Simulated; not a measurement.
# Single-point calculation, with input and output: Er (part 1 of 2)

Er (Im-3m, 4 atoms in the cell), computed with DFT, PBEsol, PAW with the program's default frozen-core files, scalar-relativistic.

The structure derives from a Materials Project entry. The run did not end well. It belongs to a series of runs on one base structure; here: parallel moments, PAW files. Figures and captions count atoms from 1; the log counts them from 0 in places.

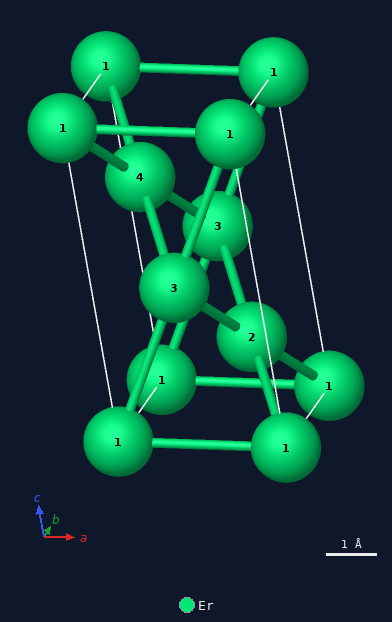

*The input geometry (ball-and-stick view of the cell of the calculation, seen at an oblique angle; atoms are numbered from 1 in the order of the input).*

### Outcome

| quantity | value |
| --- | --- |
| outcome | stopped at the time limit |
| space group (tolerance 0.01 Å) | Im-3m (229) |
| electrons treated | 88 |
| free energy | −47893.5716 eV |
| Fermi energy | 12.615 eV |
| net moment of the cell | 9.14 μB |
| integrated absolute moment | 10.00 μB |
| pressure | 0.33 GPa |
| largest force (length of the vector) | under 0.001 eV/Å |
| hardware | 2 threads of Arm Neoverse V2, 24 GiB of memory available, shared host |
| wall time | 60 min (CPU time 2 h) |
| peak memory | 5.4 GiB |

### What went wrong

The run was cut off by its time limit, so the output is incomplete. Notes on the run: the search outside the symmetry group is no proof of a minimum; no lower state was ruled out.

### The input
```yaml
crystal:
  lattice:
    - [-1.9779384575, 1.9779384575, 1.9779384575]
    - [0.0, -3.955876915, 3.955876915]
    - [5.9338153725, 1.9779384575, 1.9779384575]
  atoms:
    - { symbol: Er, position: [0.0, 0.0, 0.0], spin: 3.0 }
    - { symbol: Er, position: [0.75, 0.5, 0.25], spin: 3.0 }
    - { symbol: Er, position: [0.5, 0.0, 0.5], spin: 3.0 }
    - { symbol: Er, position: [0.25, 0.5, 0.75], spin: 3.0 }
magnetization:
  spin_polarized: true
kpoints:
  mp_grid: { grid: [9, 6, 5] }
scf:
  occupations: { method: fermi_dirac, width: 0.05 }
hamiltonian:
  xc: pbesol
  pseudopotentials: { kind: paw }
output:
  forces: true
  stress: true
  eigenvalues: true
  populations: true
```

Launch command:
```bash
dft run input.yaml --threads 2 --pin off --max-ram 6144MiB --backend cpu --events-out ev --progress --plain --runs-dir out
```

### Log
```
Er: projections on atomic orbitals take those of the free atom [Kr 4d10] 4f12 5s2 5p6 5d0 6s2, of charge +0.00 (hamiltonian.pseudopotentials.projection_atoms); the dataset's partial waves leave at most 1.3e-4 of an orbital's norm unspanned inside its sphere
Engine: dft, aarch64-unknown-linux-gnu
Pseudopotentials: kind: paw
Pseudopotential: Er, paw, valence charge 22, recommended cutoff 420 eV (normal), Er.paw
Functional definition: PBEsol
  exchange = pbesol_x
  correlation = pbesol_c
Crystal: 4 atoms, lattice volume = 123.811 Å³
Basis set: ecut = 420 eV, 2419 PW (Γ), exchange–correlation on 48×80×90 points (8 copies of the dense FFT grid, shifted against one another)
Bands: 60, of which v1, the nominal top of the filled ones, is band 44 counted from 1 (43 counted from 0)
Symmetry: 16 space group operations
Space group: Im-3m (ITA 229), of the structure as read, at distance tolerance 5.0e-5 Å
Magnetic group: BNS 229.140 (UNI 1642), of the structure as read, at distance tolerance 5.0e-5 Å
k-points: 92 of 270
Non-local potential: Er, projectors of the file, l = 0: 3, l = 1: 2, l = 2: 2, l = 3: 3
PAW form: soft (Blöchl's): semilocal exchange-correlation on the pseudo side does not see the compensation charge
PAW frozen core: Er, regenerated for the run's functional, and the local potential with it (the file was generated under x = pbe(κ = 0.804, μ = 0.2195149727645171), c = pbe(β = 0.06672455060314922))
PAW one-centre angular grid: Er, 590 points (default); XC on 64 Gauss nodes
Initial density: superposition of atomic densities (chi_scale 0.1, normalization cell)
Starting moments: Σ|m| = 12 μB on 4 of 4 sites
Initial wavefunctions: pseudopotential atomic-orbital guess
Functional: x = pbesol(κ = 0.804, μ = 0.12345679012345678), c = pbesol(β = 0.046)
iter 1 solved again at ethr=7.81e-4 eV; its pass at ethr=3.10e-3 eV (dr2=6.87e-1 eV) is discarded
SCF iter   1: F=—  HF=-47892.495281 eV  |F-HF|=—  |Δ(HF+E_count)|=         —  Δρ=1.75e-2 (↑1.75e-2 ↓1.35e-2)  dr2=6.86e-1  dr2_m=1.06e-1  M=9.950 μB ∫|m|=9.950 μB  β_m=0.30  ethr=7.81e-4  ⟨swp⟩=1.4  Hψ=57374  notcnv=0
Mixer restart at iter 1: flushing history
preconditioner: auto → Kerker (q_TF=auto, 2.577 Å⁻¹)  [metal: Δε(μ)=0.000 eV  Ē_g=9.336 eV  σ=0.050 eV  W_gap=0.00  n_scr=40 (ndim 8)  ℏωp=29.8 eV  f_vac=0.000  D(μ)=85.86/eV (n_scr^D=2900)]
spin=Collinear: Kerker preconditioning applied to the charge; magnetization (m = ρ↑ − ρ↓) channel mixes plain (no charge-response kernel on spin).
SCF iter   2: F=—  HF=-47892.466864 eV  |F-HF|=—  |Δ(HF+E_count)|=         —  Δρ=1.11e-2 (↑1.11e-2 ↓8.45e-3)  dr2=1.99e-1  dr2_m=7.02e-2  M=9.692 μB ∫|m|=9.755 μB  β_m=0.30  ethr=7.79e-4  ⟨swp⟩=3.0  Hψ=19941  notcnv=0
Mixer restart at iter 2: flushing history
SCF iter   3: F=—  HF=-47895.269136 eV  |F-HF|=—  |Δ(HF+E_count)|=         —  Δρ=2.03e-2 (↑7.18e-3 ↓2.03e-2)  dr2=1.88e-1  dr2_m=1.33e-1  M=9.823 μB ∫|m|=9.865 μB  β_m=1.00  ethr=2.27e-4  ⟨swp⟩=2.0  Hψ=14452  notcnv=0  defer=43
Mixer restart at iter 3: flushing history
SCF iter   4: F=—  HF=-47893.520501 eV  |F-HF|=—  |Δ(HF+E_count)|=    1.75e0  Δρ=2.50e-3 (↑2.50e-3 ↓2.44e-3)  dr2=2.03e-2  dr2_m=2.72e-3  M=9.476 μB ∫|m|=9.986 μB  β_m=0.30  ethr=5.68e-5  ⟨swp⟩=3.6  Hψ=24018  notcnv=0  defer=364
SCF iter   5: F=—  HF=-47893.524240 eV  |F-HF|=—  |Δ(HF+E_count)|=   3.74e-3  Δρ=2.06e-3 (↑2.06e-3 ↓1.97e-3)  dr2=1.26e-2  dr2_m=1.73e-3  M=9.428 μB ∫|m|=10.001 μB  β_m=0.51  ethr=2.31e-5  ⟨swp⟩=1.4  Hψ=12853  notcnv=0  defer=313
SCF iter   6: F=—  HF=-47893.537961 eV  |F-HF|=—  |Δ(HF+E_count)|=   1.37e-2  Δρ=1.29e-3 (↑6.35e-4 ↓1.29e-3)  dr2=1.87e-3  dr2_m=4.90e-4  M=9.281 μB ∫|m|=10.035 μB  β_m=0.82  ethr=1.44e-5  ⟨swp⟩=2.0  Hψ=19064  notcnv=0  defer=316
SCF iter   7: F=—  HF=-47893.545641 eV  |F-HF|=—  |Δ(HF+E_count)|=   7.68e-3  Δρ=1.67e-3 (↑5.66e-4 ↓1.67e-3)  dr2=4.66e-3  dr2_m=4.13e-4  M=9.210 μB ∫|m|=10.006 μB  β_m=0.30  ethr=2.12e-6  ⟨swp⟩=2.2  Hψ=20013  notcnv=0  defer=316  recentre
SCF iter   8: F=—  HF=-47893.543172 eV  |F-HF|=—  |Δ(HF+E_count)|=   2.47e-3  Δρ=7.06e-4 (↑4.91e-4 ↓7.06e-4)  dr2=5.13e-4  dr2_m=2.53e-4  M=9.251 μB ∫|m|=10.014 μB  β_m=0.60  ethr=2.12e-6  ⟨swp⟩=2.0  Hψ=20539  notcnv=0  defer=316
SCF iter   9: F=—  HF=-47893.546993 eV  |F-HF|=—  |Δ(HF+E_count)|=   3.82e-3  Δρ=2.04e-4 (↑1.61e-4 ↓2.04e-4)  dr2=2.16e-5  dr2_m=2.90e-5  M=9.189 μB ∫|m|=9.988 μB  β_m=0.80  ethr=5.83e-7  ⟨swp⟩=3.1  Hψ=25169  notcnv=0  defer=316
SCF iter  10: F=—  HF=-47893.547237 eV  |F-HF|=—  |Δ(HF+E_count)|=   2.44e-4  Δρ=5.28e-5 (↑2.36e-5 ↓5.28e-5)  dr2=5.11e-6  dr2_m=5.49e-7  M=9.176 μB ∫|m|=9.982 μB  β_m=0.90  ethr=2.45e-8  ⟨swp⟩=3.1  Hψ=28216  notcnv=0  defer=316
SCF iter  11: F=—  HF=-47893.840128 eV  |F-HF|=—  |Δ(HF+E_count)|=         —  Δρ=7.75e-3 (↑8.01e-5 ↓7.75e-3)  dr2=7.88e-3  dr2_m=1.71e-2  M=9.181 μB ∫|m|=9.969 μB  β_m=1.00  ethr=5.81e-9  ⟨swp⟩=2.5  Hψ=21501  notcnv=0  defer=316
Mixer restart at iter 11: flushing history
SCF iter  12: F=—  HF=-47893.543545 eV  |F-HF|=—  |Δ(HF+E_count)|=   2.97e-1  Δρ=3.98e-4 (↑3.98e-4 ↓2.67e-4)  dr2=9.03e-5  dr2_m=4.43e-5  M=9.185 μB ∫|m|=9.964 μB  β_m=0.90  ethr=5.68e-5  ⟨swp⟩=2.0  Hψ=17843  notcnv=0  defer=326
SCF iter  13: F=—  HF=-47893.543833 eV  |F-HF|=—  |Δ(HF+E_count)|=   2.88e-4  Δρ=2.00e-4 (↑1.36e-4 ↓2.00e-4)  dr2=5.81e-5  dr2_m=8.00e-6  M=9.187 μB ∫|m|=9.965 μB  β_m=0.95  ethr=1.03e-7  ⟨swp⟩=3.2  Hψ=24595  notcnv=0  defer=327
SCF iter  14: F=—  HF=-47893.544117 eV  |F-HF|=—  |Δ(HF+E_count)|=   2.84e-4  Δρ=3.40e-4 (↑2.43e-4 ↓3.40e-4)  dr2=2.76e-4  dr2_m=6.29e-6  M=9.186 μB ∫|m|=9.961 μB  β_m=0.28  ethr=6.61e-8  ⟨swp⟩=3.0  Hψ=25076  notcnv=0  defer=323  recentre
SCF iter  15: F=—  HF=-47893.543877 eV  |F-HF|=—  |Δ(HF+E_count)|=   2.40e-4  Δρ=1.21e-4 (↑4.77e-5 ↓1.21e-4)  dr2=2.57e-6  dr2_m=6.17e-6  M=9.187 μB ∫|m|=9.963 μB  β_m=0.17  ethr=6.61e-8  ⟨swp⟩=3.0  Hψ=24923  notcnv=0  defer=323
SCF iter  16: F=—  HF=-47893.543961 eV  |F-HF|=—  |Δ(HF+E_count)|=         —  Δρ=1.26e-4 (↑2.66e-5 ↓1.26e-4)  dr2=3.30e-6  dr2_m=3.03e-6  M=9.187 μB ∫|m|=9.963 μB  ethr=2.92e-9  ⟨swp⟩=2.1  Hψ=19995  notcnv=0  defer=322
Mixer restart at iter 16: flushing history
SCF iter  17: F=—  HF=-47893.547254 eV  |F-HF|=—  |Δ(HF+E_count)|=         —  Δρ=2.41e-5 (↑1.12e-5 ↓2.41e-5)  dr2=7.79e-7  dr2_m=1.22e-7  M=9.173 μB ∫|m|=9.980 μB  β_m=0.88  ethr=5.81e-9  ⟨swp⟩=8.6  Hψ=36294  notcnv=0  defer=302
SCF iter  18: F=—  HF=-47893.547256 eV  |F-HF|=—  |Δ(HF+E_count)|=   1.93e-6  Δρ=2.75e-5 (↑7.98e-6 ↓2.75e-5)  dr2=1.16e-6  dr2_m=1.42e-7  M=9.173 μB ∫|m|=9.979 μB  β_m=0.94  ethr=8.85e-10  ⟨swp⟩=3.0  Hψ=20238  notcnv=0  defer=302
SCF iter  19: F=—  HF=-47897.591484 eV  |F-HF|=—  |Δ(HF+E_count)|=         —  Δρ=2.98e-2 (↑1.94e-4 ↓2.98e-2)  dr2=1.17e-1  dr2_m=2.52e-1  M=9.149 μB ∫|m|=9.996 μB  β_m=1.00  ethr=8.85e-10  ⟨swp⟩=2.0  Hψ=19994  notcnv=0  defer=301
Mixer restart at iter 19: flushing history
SCF iter  20: F=—  HF=-47893.547900 eV  |F-HF|=—  |Δ(HF+E_count)|=    4.04e0  Δρ=2.35e-3 (↑1.71e-3 ↓2.35e-3)  dr2=7.99e-3  dr2_m=8.09e-4  M=9.152 μB ∫|m|=9.961 μB  β_m=0.94  ethr=5.68e-5  ⟨swp⟩=3.2  Hψ=28284  notcnv=0  defer=333
SCF iter  21: F=—  HF=-47893.569129 eV  |F-HF|=—  |Δ(HF+E_count)|=   2.12e-2  Δρ=3.43e-3 (↑2.67e-3 ↓3.43e-3)  dr2=3.12e-2  dr2_m=2.57e-4  M=9.170 μB ∫|m|=9.993 μB  β_m=0.49  ethr=9.08e-6  ⟨swp⟩=3.0  Hψ=28660  notcnv=0  defer=332  recentre
SCF iter  22: F=—  HF=-47893.546313 eV  |F-HF|=—  |Δ(HF+E_count)|=   2.28e-2  Δρ=1.23e-3 (↑8.48e-4 ↓1.23e-3)  dr2=2.12e-3  dr2_m=2.32e-4  M=9.159 μB ∫|m|=9.964 μB  β_m=0.69  ethr=9.08e-6  ⟨swp⟩=3.0  Hψ=28560  notcnv=0  defer=336
SCF iter  23: F=—  HF=-47893.546141 eV  |F-HF|=—  |Δ(HF+E_count)|=   1.72e-4  Δρ=2.80e-4 (↑8.87e-5 ↓2.80e-4)  dr2=5.50e-5  dr2_m=1.95e-5  M=9.169 μB ∫|m|=9.971 μB  β_m=0.84  ethr=2.41e-6  ⟨swp⟩=2.0  Hψ=20640  notcnv=0  defer=336
SCF iter  24: F=—  HF=-47893.546295 eV  |F-HF|=—  |Δ(HF+E_count)|=   1.54e-4  Δρ=1.41e-4 (↑2.69e-5 ↓1.41e-4)  dr2=1.83e-5  dr2_m=5.79e-6  M=9.172 μB ∫|m|=9.974 μB  β_m=0.92  ethr=6.25e-8  ⟨swp⟩=2.2  Hψ=19511  notcnv=0  defer=336
SCF iter  25: F=—  HF=-47893.546403 eV  |F-HF|=—  |Δ(HF+E_count)|=   1.08e-4  Δρ=7.59e-5 (↑1.65e-5 ↓7.59e-5)  dr2=3.35e-6  dr2_m=1.42e-6  M=9.175 μB ∫|m|=9.979 μB  β_m=0.96  ethr=2.08e-8  ⟨swp⟩=2.9  Hψ=24673  notcnv=0  defer=336
SCF iter  26: F=—  HF=-47893.546453 eV  |F-HF|=—  |Δ(HF+E_count)|=   4.97e-5  Δρ=7.33e-5 (↑8.68e-6 ↓7.33e-5)  dr2=2.31e-6  dr2_m=1.31e-6  M=9.174 μB ∫|m|=9.979 μB  β_m=0.98  ethr=3.80e-9  ⟨swp⟩=2.4  Hψ=21432  notcnv=0  defer=336
SCF iter  27: F=—  HF=-47893.546531 eV  |F-HF|=—  |Δ(HF+E_count)|=   7.80e-5  Δρ=6.20e-5 (↑8.68e-6 ↓6.20e-5)  dr2=9.89e-7  dr2_m=9.55e-7  M=9.173 μB ∫|m|=9.979 μB  β_m=0.28  ethr=2.62e-9  ⟨swp⟩=2.7  Hψ=21718  notcnv=0  defer=336
SCF iter  28: F=—  HF=-47893.546602 eV  |F-HF|=—  |Δ(HF+E_count)|=   7.09e-5  Δρ=5.82e-5 (↑9.03e-6 ↓5.82e-5)  dr2=6.90e-7  dr2_m=8.50e-7  M=9.173 μB ∫|m|=9.979 μB  β_m=0.34  ethr=1.12e-9  ⟨swp⟩=3.1  Hψ=24085  notcnv=0  defer=336
SCF iter  29: F=—  HF=-47893.546745 eV  |F-HF|=—  |Δ(HF+E_count)|=         —  Δρ=5.25e-5 (↑8.22e-6 ↓5.25e-5)  dr2=5.85e-7  dr2_m=7.08e-7  M=9.172 μB ∫|m|=9.979 μB  ethr=7.85e-10  ⟨swp⟩=3.7  Hψ=28428  notcnv=0  defer=336
Mixer restart at iter 29: flushing history
SCF iter  30: F=—  HF=-47893.547258 eV  |F-HF|=—  |Δ(HF+E_count)|=         —  Δρ=1.49e-5 (↑9.15e-6 ↓1.49e-5)  dr2=1.27e-7  dr2_m=8.88e-8  M=9.173 μB ∫|m|=9.979 μB  β_m=1.00  ethr=8.85e-10  ⟨swp⟩=8.3  Hψ=35945  notcnv=0  defer=301
SCF iter  31: F=—  HF=-47893.547260 eV  |F-HF|=—  |Δ(HF+E_count)|=   1.91e-6  Δρ=3.34e-5 (↑1.65e-5 ↓3.34e-5)  dr2=2.23e-6  dr2_m=1.07e-7  M=9.172 μB ∫|m|=9.979 μB  β_m=0.97  ethr=1.45e-10  ⟨swp⟩=3.0  Hψ=26598  notcnv=0  defer=301  recentre
SCF iter  32: F=—  HF=-47894.911608 eV  |F-HF|=—  |Δ(HF+E_count)|=         —  Δρ=1.69e-2 (↑3.12e-4 ↓1.69e-2)  dr2=3.75e-2  dr2_m=8.13e-2  M=9.210 μB ∫|m|=9.941 μB  β_m=1.00  ethr=1.45e-10  ⟨swp⟩=4.3  Hψ=34176  notcnv=0  defer=300
Mixer restart at iter 32: flushing history
SCF iter  33: F=—  HF=-47893.529569 eV  |F-HF|=—  |Δ(HF+E_count)|=    1.38e0  Δρ=8.71e-4 (↑8.71e-4 ↓8.27e-4)  dr2=9.77e-4  dr2_m=2.46e-4  M=9.224 μB ∫|m|=9.919 μB  β_m=0.97  ethr=5.68e-5  ⟨swp⟩=3.1  Hψ=21339  notcnv=0  defer=334
SCF iter  34: F=—  HF=-47893.532849 eV  |F-HF|=—  |Δ(HF+E_count)|=   3.28e-3  Δρ=1.01e-3 (↑8.29e-4 ↓1.01e-3)  dr2=2.62e-3  dr2_m=4.53e-5  M=9.234 μB ∫|m|=9.923 μB  β_m=0.97  ethr=1.11e-6  ⟨swp⟩=3.1  Hψ=26085  notcnv=0  defer=333
SCF iter  35: F=—  HF=-47893.532148 eV  |F-HF|=—  |Δ(HF+E_count)|=   7.01e-4  Δρ=8.20e-4 (↑5.59e-4 ↓8.20e-4)  dr2=1.56e-3  dr2_m=3.87e-5  M=9.231 μB ∫|m|=9.910 μB  β_m=0.79  ethr=1.11e-6  ⟨swp⟩=3.0  Hψ=27201  notcnv=0  defer=330
SCF iter  36: F=—  HF=-47893.531776 eV  |F-HF|=—  |Δ(HF+E_count)|=   3.71e-4  Δρ=3.92e-4 (↑2.41e-4 ↓3.92e-4)  dr2=2.30e-4  dr2_m=3.64e-5  M=9.232 μB ∫|m|=9.914 μB  β_m=0.25  ethr=1.11e-6  ⟨swp⟩=2.5  Hψ=21684  notcnv=0  defer=329
SCF iter  37: F=—  HF=-47893.532141 eV  |F-HF|=—  |Δ(HF+E_count)|=         —  Δρ=2.76e-4 (↑5.93e-5 ↓2.76e-4)  dr2=2.01e-5  dr2_m=2.18e-5  M=9.232 μB ∫|m|=9.916 μB  ethr=2.61e-7  ⟨swp⟩=2.2  Hψ=20164  notcnv=0  defer=329
Mixer restart at iter 37: flushing history
SCF iter  38: F=—  HF=-47893.547260 eV  |F-HF|=—  |Δ(HF+E_count)|=         —  Δρ=1.92e-5 (↑1.50e-5 ↓1.92e-5)  dr2=6.30e-7  dr2_m=4.65e-8  M=9.172 μB ∫|m|=9.979 μB  β_m=0.91  ethr=1.45e-10  ⟨swp⟩=8.6  Hψ=36025  notcnv=0  defer=300
SCF iter  39: F=—  HF=-47893.547264 eV  |F-HF|=—  |Δ(HF+E_count)|=   3.46e-6  Δρ=4.47e-5 (↑2.94e-5 ↓4.47e-5)  dr2=4.72e-6  dr2_m=1.01e-7  M=9.172 μB ∫|m|=9.979 μB  β_m=0.67  ethr=1.45e-10  ⟨swp⟩=4.5  Hψ=34686  notcnv=0  defer=300  recentre
SCF iter  40: F=—  HF=-47897.281376 eV  |F-HF|=—  |Δ(HF+E_count)|=         —  Δρ=3.02e-2 (↑4.06e-4 ↓3.02e-2)  dr2=1.24e-1  dr2_m=2.59e-1  M=9.148 μB ∫|m|=9.983 μB  β_m=1.00  ethr=1.45e-10  ⟨swp⟩=4.5  Hψ=33151  notcnv=0  defer=299
Mixer restart at iter 40: flushing history
SCF iter  41: F=—  HF=-47893.379662 eV  |F-HF|=—  |Δ(HF+E_count)|=    3.90e0  Δρ=2.54e-3 (↑1.64e-3 ↓2.54e-3)  dr2=8.96e-3  dr2_m=1.12e-3  M=9.157 μB ∫|m|=9.934 μB  β_m=0.67  ethr=5.68e-5  ⟨swp⟩=3.2  Hψ=28296  notcnv=0  defer=334
SCF iter  42: F=—  HF=-47893.387088 eV  |F-HF|=—  |Δ(HF+E_count)|=   7.43e-3  Δρ=1.74e-3 (↑1.70e-3 ↓1.74e-3)  dr2=7.93e-3  dr2_m=2.19e-4  M=9.170 μB ∫|m|=9.947 μB  β_m=0.56  ethr=1.02e-5  ⟨swp⟩=3.1  Hψ=27588  notcnv=0  defer=340
SCF iter  43: F=—  HF=-47893.379665 eV  |F-HF|=—  |Δ(HF+E_count)|=   7.42e-3  Δρ=8.43e-4 (↑3.94e-4 ↓8.43e-4)  dr2=4.57e-4  dr2_m=2.01e-4  M=9.167 μB ∫|m|=9.931 μB  β_m=0.72  ethr=9.01e-6  ⟨swp⟩=2.0  Hψ=21810  notcnv=0  defer=335
SCF iter  44: F=—  HF=-47893.380879 eV  |F-HF|=—  |Δ(HF+E_count)|=         —  Δρ=4.19e-4 (↑1.34e-4 ↓4.19e-4)  dr2=7.25e-5  dr2_m=5.42e-5  M=9.171 μB ∫|m|=9.926 μB  ethr=5.20e-7  ⟨swp⟩=2.3  Hψ=20288  notcnv=0  defer=337
Mixer restart at iter 44: flushing history
SCF iter  45: F=—  HF=-47893.547261 eV  |F-HF|=—  |Δ(HF+E_count)|=         —  Δρ=1.63e-5 (↑1.00e-5 ↓1.63e-5)  dr2=3.09e-7  dr2_m=4.46e-8  M=9.172 μB ∫|m|=9.979 μB  β_m=0.72  ethr=1.45e-10  ⟨swp⟩=8.5  Hψ=35877  notcnv=0  defer=299
SCF iter  46: F=—  HF=-47893.547262 eV  |F-HF|=—  |Δ(HF+E_count)|=   1.13e-6  Δρ=2.46e-5 (↑1.34e-5 ↓2.46e-5)  dr2=1.10e-6  dr2_m=6.11e-8  M=9.172 μB ∫|m|=9.979 μB  β_m=0.66  ethr=1.45e-10  ⟨swp⟩=3.1  Hψ=27280  notcnv=0  defer=300
SCF iter  47: F=—  HF=-47893.547262 eV  |F-HF|=—  |Δ(HF+E_count)|=   3.39e-8  Δρ=1.34e-5 (↑4.65e-6 ↓1.34e-5)  dr2=6.83e-8  dr2_m=4.38e-8  M=9.172 μB ∫|m|=9.979 μB  β_m=0.17  ethr=1.45e-10  ⟨swp⟩=3.0  Hψ=25106  notcnv=0  defer=299
SCF iter  48: F=—  HF=-47893.547264 eV  |F-HF|=—  |Δ(HF+E_count)|=   1.71e-6  Δρ=1.28e-5 (↑3.25e-6 ↓1.28e-5)  dr2=4.36e-8  dr2_m=4.14e-8  M=9.172 μB ∫|m|=9.979 μB  β_m=0.05  ethr=7.76e-11  ⟨swp⟩=2.5  Hψ=21065  notcnv=0  defer=299
SCF iter  49: F=—  HF=-47893.547266 eV  |F-HF|=—  |Δ(HF+E_count)|=   2.64e-6  Δρ=1.31e-5 (↑2.98e-6 ↓1.31e-5)  dr2=8.70e-8  dr2_m=4.64e-8  M=9.172 μB ∫|m|=9.979 μB  β_m=0.05  ethr=4.96e-11  ⟨swp⟩=3.2  Hψ=23970  notcnv=0  defer=299
SCF iter  50: F=—  HF=-47893.547271 eV  |F-HF|=—  |Δ(HF+E_count)|=   5.11e-6  Δρ=1.60e-5 (↑6.14e-6 ↓1.60e-5)  dr2=3.40e-7  dr2_m=4.43e-8  M=9.172 μB ∫|m|=9.979 μB  β_m=0.05  ethr=4.96e-11  ⟨swp⟩=3.2  Hψ=26030  notcnv=0  defer=299
SCF iter  51: F=—  HF=-47893.547281 eV  |F-HF|=—  |Δ(HF+E_count)|=   9.08e-6  Δρ=1.03e-5 (↑2.04e-6 ↓1.03e-5)  dr2=2.71e-8  dr2_m=2.82e-8  M=9.172 μB ∫|m|=9.979 μB  β_m=0.11  ethr=4.96e-11  ⟨swp⟩=4.5  Hψ=33488  notcnv=0  defer=300
SCF iter  52: F=—  HF=-47893.547294 eV  |F-HF|=—  |Δ(HF+E_count)|=   1.30e-5  Δρ=1.39e-5 (↑5.07e-6 ↓1.39e-5)  dr2=1.02e-7  dr2_m=6.02e-8  M=9.171 μB ∫|m|=9.978 μB  β_m=0.60  ethr=3.08e-11  ⟨swp⟩=5.2  Hψ=39714  notcnv=0  defer=300
```
